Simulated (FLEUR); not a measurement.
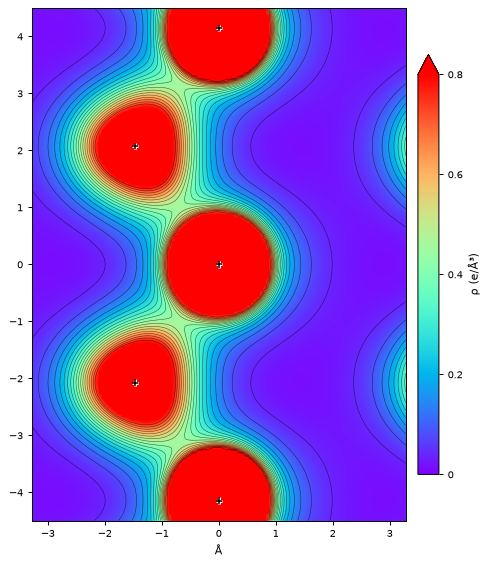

The total electron density on a plane through atoms (crosses mark nuclei in the plane).

Computed with FLEUR MaX-R8.1 (later development tree), Kohn-Sham DFT of a periodic cell, PBEsol, all-electron.

Candidates:
A. Sb, a = 3.16 Å, b = 3.16 Å, c = 3.16 Å, α = 90.00°, β = 90.00°, γ = 90.00°. Space group Pm-3m.
B. In2Au, a = 6.50 Å, b = 6.50 Å, c = 6.50 Å, α = 90.00°, β = 90.00°, γ = 90.00°. Space group Fm-3m.
C. InP, a = 5.86 Å, b = 5.86 Å, c = 5.86 Å, α = 90.00°, β = 90.00°, γ = 90.00°. Space group F-43m.

Q: Which system is this?

A: Candidate C: InP on the (101) plane of the conventional cell, which holds In and P. In–P (2.54 Å): ρ is about 0.46 e/Å³ halfway.

Run times: 3 timed runs behind this (PBEsol single point) took 16 s to 2.6 min of wall time each, on 1 to 4 threads or MPI ranks of various AMD EPYC and Intel Xeon processors. The hosts were shared, so the times are rough.
